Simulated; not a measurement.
Run report: Ga17N16 (charge +2), geometry relaxation (part 1 of 4)

System: Ga17N16 (defect cell, 33 atoms in the cell, total charge +2).
Method: DFT PBE, scalar-relativistic, plane waves, PAW, spin-polarised.

The structure derives from a Materials Project entry. It belongs to a series of runs on one base structure; here: Ga interstitial, charge +2, atoms relaxed at the host's cell.

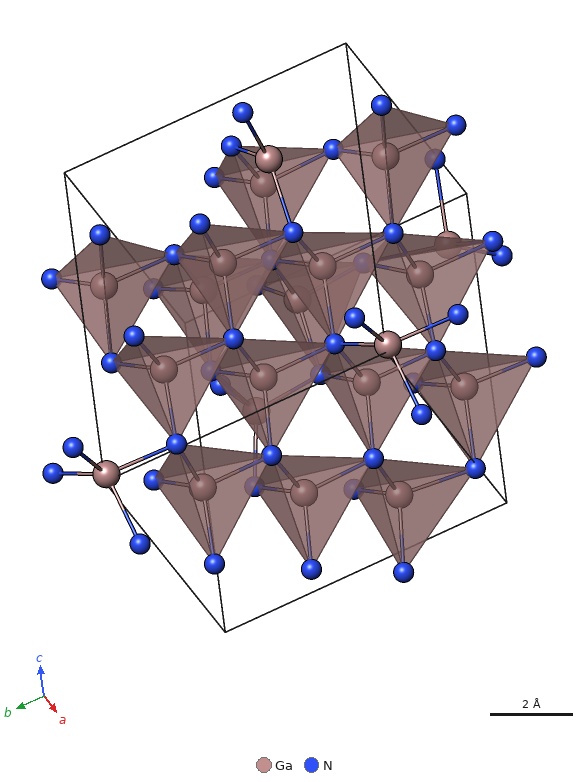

Figure 1. The starting structure (polyhedral view of the cell of the calculation, seen at an oblique angle; polyhedra are completed across the faces of the cell). An atom can appear more than once, as a periodic image.

**Results in brief**

- outcome: converged
- electrons treated: 299
- free energy: −70486.0306 eV
- Fermi energy: 12.677 eV
- gap on the k-point mesh: none (metallic)
- net moment of the cell: 0.50 μB
- integrated absolute moment: 0.51 μB
- final volume: 376.41 Å³
- largest force (length of the vector) at the end: 0.025 eV/Å
- hardware: 4 threads of Arm Neoverse V2, 24 GiB of memory available, shared host
- wall time: 3.9 min (CPU time 15 min)
- peak memory: 1.7 GiB

**Remarks**

The cell is charged and computed with a neutralising background, so its energy and pressure depend on the cell and aren't those of a real crystal. The k-point mesh may be coarse for a cell of this size, so the results may not be converged.

**Input file**
```yaml
crystal:
  lattice:
    - [-4.5484769843, -4.5484769843, 4.5484769843]
    - [4.5484769843, 4.5484769843, 4.5484769843]
    - [-4.5484769843, 4.5484769843, -4.5484769843]
  atoms:
    - { symbol: Ga, position: [0.7528129854, 0.5288046508, 0.7582508013] }
    - { symbol: Ga, position: [0.0096678588, 0.5112124664, 0.5081694805] }
    - { symbol: Ga, position: [0.7496379835, 0.7146231083, 0.4740986243] }
    - { symbol: Ga, position: [0.2576047127, 0.5086112132, 0.2576457359], spin: 0.091 }
    - { symbol: Ga, position: [0.0090128813, 0.7552144522, 0.2652655118] }
    - { symbol: Ga, position: [0.7587275896, 0.0098475019, 0.2624230644] }
    - { symbol: Ga, position: [0.5024295761, 0.5062658552, 0.0015246034] }
    - { symbol: Ga, position: [0.2597494192, 0.7613135515, 0.0083394443] }
    - { symbol: Ga, position: [0.0322394008, 0.0012483356, 0.0410414095], spin: 0.091 }
    - { symbol: Ga, position: [0.7521472772, 0.27287815, 0.0194829736], spin: 0.091 }
    - { symbol: Ga, position: [0.4972439785, 0.7532306116, 0.7582569835] }
    - { symbol: Ga, position: [0.2535589649, 0.0021636221, 0.7582589713] }
    - { symbol: Ga, position: [0.006916567, 0.3110619021, 0.7582705192], spin: 0.091 }
    - { symbol: Ga, position: [0.496237785, 0.0204990838, 0.5020322173] }
    - { symbol: Ga, position: [0.259154169, 0.2629995895, 0.5149773115] }
    - { symbol: Ga, position: [0.501985386, 0.2481892053, 0.2512236062] }
    - { symbol: "N", position: [0.0117485058, 0.7463995617, 0.0219084071] }
    - { symbol: "N", position: [0.2593247547, 0.7551240742, 0.7582546667] }
    - { symbol: "N", position: [-0.0012894506, -0.0926204589, 0.7595987079], spin: 0.091 }
    - { symbol: "N", position: [0.5203626734, 0.7705973857, 0.5162669406] }
    - { symbol: "N", position: [0.2495106705, 0.0091088975, 0.5101903841] }
    - { symbol: "N", position: [0.0081585107, 0.2631798117, 0.5020215824] }
    - { symbol: "N", position: [0.7553698835, 0.7547656287, 0.2495037531] }
    - { symbol: "N", position: [0.506484861, 0.0053221652, 0.2543213373] }
    - { symbol: "N", position: [0.264713508, 0.2587036397, 0.26493108], spin: 0.091 }
    - { symbol: "N", position: [0.0098776779, 0.5094168538, 0.2620759449], spin: 0.091 }
    - { symbol: "N", position: [0.7658885192, 0.0111646099, 0.0020241319], spin: 0.091 }
    - { symbol: "N", position: [0.4975758903, 0.2571698882, 0.0063204513] }
    - { symbol: "N", position: [0.2621862789, 0.5177172317, 0.0113131724], spin: 0.091 }
    - { symbol: "N", position: [0.7264569457, 0.2830932885, 0.7607992052], spin: 0.091 }
    - { symbol: "N", position: [0.5018954574, 0.5147230376, 0.758253126] }
    - { symbol: "N", position: [0.7480793394, 0.4827142358, 0.4945825125] }
    - { symbol: Ga, position: [-0.1811497088, 0.0225374225, -0.2441358003], spin: 0.091 }
  host:
    lattice:
      - [0.0, 2.2742384922, 2.2742384922]
      - [2.2742384922, 0.0, 2.2742384922]
      - [2.2742384922, 2.2742384922, 0.0]
    atoms:
      - { symbol: Ga, position: [0.0, 0.0, 0.0] }
      - { symbol: "N", position: [0.75, 0.75, 0.75] }
total_charge: 2
basis:
  ecutwfc: 420
  xc_grid: 2
kpoints:
  mp_grid: { grid: [2, 2, 2], shift: [0.5, 0.5, 0.5] }
hamiltonian:
  xc: pbe
scf:
  occupations: { method: gaussian, width: 0.01 }
output:
  forces: true
  stress: false
  eigenvalues: true
  populations: true
  charged_corrections:
    defect_position: [0.0, 0.25, 0.0]
    epsilon: [[10.9988, 0.0, 0.0], [0.0, 10.9988, 0.0], [0.0, 0.0, 10.9988]]
  write_density: true
  write_potential: true
  elf: true
  volumetric_format: npy
magnetization:
  spin_polarized: true
relax:
  adjacent_minimum: "off"
  f_tol: 0.025
  max_steps: 45
```

Run as:
```bash
dft run input.yaml --threads 4 --pin off --max-ram 10240MiB --backend cpu --events-out ev --progress --plain --runs-dir out
```

**The program's output**
```
Engine: dft, aarch64-unknown-linux-gnu
Pseudopotentials: kind: paw
Pseudopotential: Ga, paw, valence charge 13, recommended cutoff 420 eV (normal), Ga.paw
Pseudopotential: N, paw, valence charge 5, recommended cutoff 420 eV (normal), N.paw
Functional definition: PBE
  parameter kappa = 0.804
  parameter beta = 0.06672455060314922
  exchange = pbe_x(kappa = kappa, mu = beta*pi^2/3)
  correlation = pbe_c(beta = beta)
Crystal: 33 atoms, lattice volume = 376.407 Å³
Basis set: ecut = 420 eV, 7395 PW (Γ), exchange–correlation on 108×108×108 points (8 copies of the dense FFT grid, shifted against one another)
Bands: 184, of which v1, the nominal top of the filled ones, is band 150 counted from 1 (149 counted from 0)
Symmetry: 1 space group operations
Space group: P1 (ITA 1), of the structure as read, at distance tolerance 7.2e-5 Å
Magnetic group: BNS 1.1 (UNI 1), of the structure as read, at distance tolerance 7.2e-5 Å
k-points: 4 of 8 (time reversal used)
Non-local potential: Ga, projectors of the file, l = 0: 2, l = 1: 2, l = 2: 3, l = 3: 1
Non-local potential: N, projectors of the file, l = 0: 2, l = 1: 2, l = 2: 1
PAW form: soft (Blöchl's): semilocal exchange-correlation on the pseudo side does not see the compensation charge
PAW one-centre angular grid: Ga, 590 points (default); XC on 64 Gauss nodes
PAW one-centre angular grid: N, 110 points (default); XC on 64 Gauss nodes
Initial density: superposition of atomic densities (chi_scale 0.1, normalization cell, long waves kept (reshape's long-wave potential 0.15 eV rms))
Starting moments: Σ|m| = 1.001 μB on 11 of 33 sites
Initial wavefunctions: pseudopotential atomic-orbital guess
Functional: x = pbe(κ = 0.804, μ = 0.2195149727645171), c = pbe(β = 0.06672455060314922)
SCF iter   1: F=—  HF=-70498.250787 eV  |F-HF|=—  |Δ(HF+E_count)|=         —  Δρ=6.07e-2 (↑5.72e-2 ↓6.07e-2)  dr2=4.26e1  dr2_m=1.19e-1  M=0.501 μB ∫|m|=0.567 μB  β_m=0.30  ethr=3.10e-3  ⟨swp⟩=6.0  Hψ=5142  notcnv=0  defer=6
preconditioner: auto → Kerker (q_TF=auto, 2.626 Å⁻¹)  [metal: Δε(μ)=0.001 eV  Ē_g=17.302 eV  σ=0.010 eV  W_gap=0.04  n_scr=134 (ndim 8)  ℏωp=33.1 eV  f_vac=0.000  D(μ)=28.50/eV (n_scr^D=320)]
spin=Collinear: Kerker preconditioning applied to the charge; magnetization (m = ρ↑ − ρ↓) channel mixes plain (no charge-response kernel on spin).
SCF iter   2: F=—  HF=-70490.152785 eV  |F-HF|=—  |Δ(HF+E_count)|=    8.10e0  Δρ=3.82e-2 (↑3.63e-2 ↓3.82e-2)  dr2=1.71e1  dr2_m=9.06e-2  M=0.747 μB ∫|m|=0.795 μB  β_m=0.30  ethr=3.10e-3  ⟨swp⟩=2.2  Hψ=2240  notcnv=0  defer=236
preconditioner: auto → Resta (q_TF=auto, 2.626 Å⁻¹)  ε∞=4.8  [insulator: Δε(μ)=0.069 eV  Ē_g=17.075 eV  σ=0.010 eV  W_gap=0.51  n_scr=134 (ndim 8)  ℏωp=33.1 eV  f_vac=0.000  D(μ)=36.67/eV (n_scr^D=458)  ε∞_Penn≈4.8]
spin=Collinear: Resta preconditioning applied to the charge; magnetization (m = ρ↑ − ρ↓) channel mixes plain (no charge-response kernel on spin).
SCF iter   3: F=—  HF=-70485.234082 eV  |F-HF|=—  |Δ(HF+E_count)|=    4.92e0  Δρ=1.51e-2 (↑1.40e-2 ↓1.51e-2)  dr2=2.05e0  dr2_m=8.67e-2  M=0.996 μB ∫|m|=1.036 μB  β_m=0.30  ethr=3.10e-3  ⟨swp⟩=2.8  Hψ=2468  notcnv=0  defer=236
SCF iter   4: F=—  HF=-70484.840117 eV  |F-HF|=—  |Δ(HF+E_count)|=   3.94e-1  Δρ=5.52e-3 (↑5.52e-3 ↓4.93e-3)  dr2=1.29e-1  dr2_m=4.96e-2  M=1.000 μB ∫|m|=1.051 μB  β_m=0.30  ethr=6.85e-4  ⟨swp⟩=2.0  Hψ=2801  notcnv=0  defer=236
SCF iter   5: F=—  HF=-70484.896012 eV  |F-HF|=—  |Δ(HF+E_count)|=   5.59e-2  Δρ=4.67e-3 (↑4.67e-3 ↓3.99e-3)  dr2=7.38e-2  dr2_m=2.83e-2  M=1.000 μB ∫|m|=1.060 μB  β_m=0.30  ethr=4.33e-5  ⟨swp⟩=2.9  Hψ=2323  notcnv=0  defer=236
SCF iter   6: F=—  HF=-70484.941185 eV  |F-HF|=—  |Δ(HF+E_count)|=   4.52e-2  Δρ=2.33e-3 (↑2.33e-3 ↓2.20e-3)  dr2=4.23e-3  dr2_m=1.66e-2  M=1.000 μB ∫|m|=1.068 μB  β_m=0.30  ethr=2.47e-5  ⟨swp⟩=2.9  Hψ=2412  notcnv=0  defer=236
SCF iter   7: F=—  HF=-70484.947466 eV  |F-HF|=—  |Δ(HF+E_count)|=   6.28e-3  Δρ=1.70e-3 (↑1.68e-3 ↓1.70e-3)  dr2=5.91e-4  dr2_m=9.55e-3  M=1.000 μB ∫|m|=1.074 μB  β_m=0.30  ethr=1.41e-6  ⟨swp⟩=2.0  Hψ=2561  notcnv=0  defer=236
Mixer restart at iter 7: flushing history
spin-set hold released at iteration 7 (site moments contracting): the magnetisation degrees of freedom join the quasi-Newton model from the next iteration; the mixer history was flushed
SCF iter   8: F=—  HF=-70484.951784 eV  |F-HF|=—  |Δ(HF+E_count)|=   4.32e-3  Δρ=1.30e-3 (↑1.27e-3 ↓1.30e-3)  dr2=3.40e-4  dr2_m=5.53e-3  M=1.000 μB ∫|m|=1.080 μB  β_m=0.65  ethr=1.98e-7  ⟨swp⟩=2.0  Hψ=2573  notcnv=0  defer=236
SCF iter   9: F=—  HF=-70484.957882 eV  |F-HF|=—  |Δ(HF+E_count)|=   6.10e-3  Δρ=1.26e-4 (↑1.26e-4 ↓9.38e-5)  dr2=4.05e-5  dr2_m=3.08e-5  M=1.000 μB ∫|m|=1.100 μB  β_m=0.78  ethr=1.14e-7  ⟨swp⟩=3.0  Hψ=3455  notcnv=0  defer=236
SCF iter  10: F=—  HF=-70484.957915 eV  |F-HF|=—  |Δ(HF+E_count)|=   3.30e-5  Δρ=6.40e-5 (↑3.61e-5 ↓6.40e-5)  dr2=2.62e-5  dr2_m=4.30e-6  M=1.000 μB ∫|m|=1.102 μB  β_m=0.75  ethr=5.23e-9  ⟨swp⟩=17.8  Hψ=15563  notcnv=0
SCF iter  11: F=—  HF=-70484.957915 eV  |F-HF|=—  |Δ(HF+E_count)|=   1.09e-7  Δρ=2.10e-5 (↑2.10e-5 ↓1.75e-5)  dr2=3.56e-6  dr2_m=4.69e-7  M=1.000 μB ∫|m|=1.102 μB  β_m=0.77  ethr=5.23e-9  ⟨swp⟩=8.9  Hψ=11044  notcnv=0
SCF iter  12: F=-70484.957915 eV  HF=-70484.957915 eV  |F-HF|=1.53e-7  |Δ(HF+E_count)|=   5.15e-7  Δρ=6.95e-6 (↑6.95e-6 ↓6.34e-6)  dr2=4.55e-7  dr2_m=6.71e-8  M=1.000 μB ∫|m|=1.102 μB  ethr=1.19e-9  ⟨swp⟩=9.0  Hψ=10249  notcnv=0
SCF 1 converged in 12 iterations: F = -70484.957915 eV  dr2 = 4.55e-7
  greatest PAW one-centre occupation: 0.996 electrons in one spin orbital (limit 2), on the Ga atom at site 32 (counted from 0), in its partial waves of l = 2
relax step   1: F+E_penalty+E_count = -70484.95791499 eV  Δ(F+E_penalty+E_count) = +0.000e0 eV  max|allowed force component| = 1.456e0 eV/Å  Δτ_max = 0.0000 Å  (12 SCF iters, dr2 threshold 1.56e-5 eV, accepted)
Initial density: handed on by an earlier stage of this run
Starting moments: Σ|m| = 1.001 μB on 11 of 33 sites; this step starts from the density that it was given
Initial wavefunctions: those handed on with the density
iter 1 solved again at ethr=3.63e-5 eV; its pass at ethr=3.10e-3 eV (dr2=1.09e-1 eV) is discarded
SCF iter   1: F=—  HF=-70485.374002 eV  |F-HF|=—  |Δ(HF+E_count)|=         —  Δρ=5.03e-3 (↑4.77e-3 ↓5.03e-3)  dr2=1.10e-1  dr2_m=2.21e-2  M=1.000 μB ∫|m|=1.095 μB  β_m=0.30  ethr=3.63e-5  ⟨swp⟩=2.0  Hψ=4476  notcnv=0  defer=237
preconditioner: auto → Resta (q_TF=auto, 2.626 Å⁻¹)  ε∞=5.0  [insulator: Δε(μ)=0.464 eV  Ē_g=16.472 eV  σ=0.010 eV  W_gap=1.00  n_scr=134 (ndim 8)  ℏωp=33.1 eV  f_vac=0.005  D(μ)=0.00/eV (n_scr^D=0)  ε∞_Penn≈5.0]
spin=Collinear: Resta preconditioning applied to the charge; magnetization (m = ρ↑ − ρ↓) channel mixes plain (no charge-response kernel on spin).
SCF iter   2: F=—  HF=-70485.371204 eV  |F-HF|=—  |Δ(HF+E_count)|=   2.80e-3  Δρ=3.51e-3 (↑3.38e-3 ↓3.51e-3)  dr2=5.26e-2  dr2_m=1.16e-2  M=1.000 μB ∫|m|=1.094 μB  β_m=0.63  ethr=3.63e-5  ⟨swp⟩=2.0  Hψ=1282  notcnv=0  defer=237
SCF iter   3: F=—  HF=-70485.374594 eV  |F-HF|=—  |Δ(HF+E_count)|=   3.39e-3  Δρ=4.69e-4 (↑4.26e-4 ↓4.69e-4)  dr2=2.13e-3  dr2_m=1.55e-4  M=1.000 μB ∫|m|=1.094 μB  β_m=0.62  ethr=1.76e-5  ⟨swp⟩=2.9  Hψ=2497  notcnv=0  defer=237
SCF iter   4: F=—  HF=-70485.374663 eV  |F-HF|=—  |Δ(HF+E_count)|=   6.94e-5  Δρ=1.84e-4 (↑1.64e-4 ↓1.84e-4)  dr2=3.44e-4  dr2_m=1.76e-5  M=1.000 μB ∫|m|=1.093 μB  β_m=0.79  ethr=7.13e-7  ⟨swp⟩=2.0  Hψ=2470  notcnv=0  defer=237
iter 5 did not close the SCF: its close was put off for a magnetic moment that had not settled (scf_convergence_deferred on its scf_iter line)
SCF iter   5: F=-70485.374639 eV  HF=-70485.374691 eV  |F-HF|=5.14e-5  |Δ(HF+E_count)|=   2.75e-5  Δρ=6.43e-5 (↑6.43e-5 ↓6.37e-5)  dr2=5.16e-5  dr2_m=6.92e-7  M=1.000 μB ∫|m|=1.093 μB  β_m=0.69  ethr=3.34e-8  ⟨swp⟩=15.0  Hψ=12875  notcnv=0
SCF iter   6: F=-70485.374675 eV  HF=-70485.374674 eV  |F-HF|=1.53e-6  |Δ(HF+E_count)|=   1.72e-5  Δρ=1.78e-5 (↑1.72e-5 ↓1.78e-5)  dr2=4.42e-6  dr2_m=1.16e-7  M=1.000 μB ∫|m|=1.093 μB  ethr=1.73e-8  ⟨swp⟩=9.0  Hψ=11129  notcnv=0
SCF 2 converged in 6 iterations: F = -70485.374675 eV  dr2 = 4.42e-6
[... from here on the iterations of each SCF are left out, up to the last one ...]
relax step   2: F+E_penalty+E_count = -70485.37467507 eV  Δ(F+E_penalty+E_count) = -4.168e-1 eV  max|allowed force component| = 7.069e-1 eV/Å  Δτ_max = 0.1179 Å  (6 SCF iters, dr2 threshold 1.00e-4 eV, accepted)
preconditioner: auto → Resta (q_TF=auto, 2.626 Å⁻¹)  ε∞=5.0  [insulator: Δε(μ)=0.302 eV  Ē_g=16.505 eV  σ=0.010 eV  W_gap=1.00  n_scr=134 (ndim 8)  ℏωp=33.1 eV  f_vac=0.004  D(μ)=0.00/eV (n_scr^D=0)  ε∞_Penn≈5.0]
spin=Collinear: Resta preconditioning applied to the charge; magnetization (m = ρ↑ − ρ↓) channel mixes plain (no charge-response kernel on spin).
SCF 3 converged in 7 iterations: F = -70485.618944 eV  dr2 = 6.05e-6
relax step   3: F+E_penalty+E_count = -70485.61894392 eV  Δ(F+E_penalty+E_count) = -2.443e-1 eV  max|allowed force component| = 3.082e-1 eV/Å  Δτ_max = 0.2000 Å  (7 SCF iters, dr2 threshold 3.12e-5 eV, accepted)
preconditioner: auto → Resta (q_TF=auto, 2.626 Å⁻¹)  ε∞=5.0  [insulator: Δε(μ)=0.072 eV  Ē_g=16.524 eV  σ=0.010 eV  W_gap=1.00  n_scr=134 (ndim 8)  ℏωp=33.1 eV  f_vac=0.004  D(μ)=0.00/eV (n_scr^D=0)  ε∞_Penn≈5.0]
spin=Collinear: Resta preconditioning applied to the charge; magnetization (m = ρ↑ − ρ↓) channel mixes plain (no charge-response kernel on spin).
SCF 4 converged in 7 iterations: F = -70485.735059 eV  dr2 = 5.96e-6
relax step   4: F+E_penalty+E_count = -70485.73505900 eV  Δ(F+E_penalty+E_count) = -1.161e-1 eV  max|allowed force component| = 3.715e-1 eV/Å  Δτ_max = 0.2000 Å  (7 SCF iters, dr2 threshold 1.80e-5 eV, accepted)
preconditioner: auto → Resta (q_TF=auto, 2.626 Å⁻¹)  ε∞=5.0  [insulator: Δε(μ)=0.109 eV  Ē_g=16.528 eV  σ=0.010 eV  W_gap=0.57  n_scr=134 (ndim 8)  ℏωp=33.1 eV  f_vac=0.004  D(μ)=37.95/eV (n_scr^D=530)  ε∞_Penn≈5.0]
spin=Collinear: Resta preconditioning applied to the charge; magnetization (m = ρ↑ − ρ↓) channel mixes plain (no charge-response kernel on spin).
SCF 5 converged in 7 iterations: F = -70485.972076 eV  dr2 = 4.45e-6
relax step   5: F+E_penalty+E_count = -70485.97207578 eV  Δ(F+E_penalty+E_count) = -2.370e-1 eV  max|allowed force component| = 4.379e-1 eV/Å  Δτ_max = 0.2000 Å  (7 SCF iters, dr2 threshold 2.62e-5 eV, accepted)
preconditioner: auto → Resta (q_TF=auto, 2.626 Å⁻¹)  ε∞=5.0  [insulator: Δε(μ)=0.046 eV  Ē_g=16.524 eV  σ=0.010 eV  W_gap=0.63  n_scr=134 (ndim 8)  ℏωp=33.1 eV  f_vac=0.004  D(μ)=38.49/eV (n_scr^D=530)  ε∞_Penn≈5.0]
spin=Collinear: Resta preconditioning applied to the charge; magnetization (m = ρ↑ − ρ↓) channel mixes plain (no charge-response kernel on spin).
SCF 6 converged in 6 iterations: F = -70485.861363 eV  dr2 = 1.09e-5
  greatest PAW one-centre occupation: 0.996 electrons in one spin orbital (limit 2), on the Ga atom at site 9 (counted from 0), in its partial waves of l = 2
relax step   6: F+E_penalty+E_count = -70485.86136336 eV  Δ(F+E_penalty+E_count) = +1.107e-1 eV  max|allowed force component| = 1.015e0 eV/Å  Δτ_max = 0.1907 Å  (6 SCF iters, dr2 threshold 1.00e-4 eV, rejected (line search))
```
